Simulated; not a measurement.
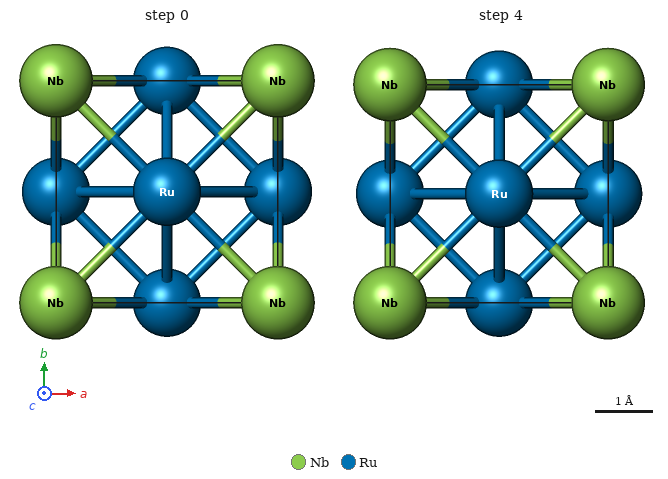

The structure of a crystal of NbRu₃ (set up in Pm-3m) before (left) and after (right) a relaxation, at one scale.

Style: ball-and-stick. Shown: the cell of the calculation, along the c axis.

Case: relaxed again under DFT LDA, scalar-relativistic, plane waves, PAW.

All numbers below come from an electronic-structure code, DFT LDA, scalar-relativistic, plane waves, PAW. Settings: plane-wave cutoff 420 eV; k-point mesh 12 × 12 × 12; occupations gaussian; smearing width 0.1 eV; no spin polarisation; cell and atoms relaxed; force threshold 0.005 eV/Å; at most 50 steps.

**Describe what moved and what it gained.**

Over 2 accepted moves (4 points after the start) the energy falls by 34.9 meV per atom. All forces vanish by symmetry, so only the cell relaxes. The pressure goes from −14.33 to −0.05 GPa. The line search rejected the trial step at point 1 of the run, counted from 0. The SCF was repeated once at an unchanged geometry on a basis and grid sized afresh for the cell, which shifted the energy by 0.1 meV per atom at most. The atoms keep their places relative to the cell (all moves are under 0.005 Å). The volume changes by −5.0 %, with a = b = c 3.894 → 3.827 Å (−1.7 %). Among the contacts that change: Nb–Ru 2.753 → 2.706 Å, Ru–Ru 2.753 → 2.706 Å. The space group stays Pm-3m (No. 221).

Run time: the LDA cell relaxation behind this (4 atoms in its input) took 47 s on one thread of Intel Xeon Platinum 8259CL (Skylake/Cascade Lake). The command was `dft run input.yaml --threads 1 --pin off --max-ram 2560MiB --backend cpu --events-out ev --progress --plain --runs-dir out`. The host was shared, so the time is rough. The program was a development build.
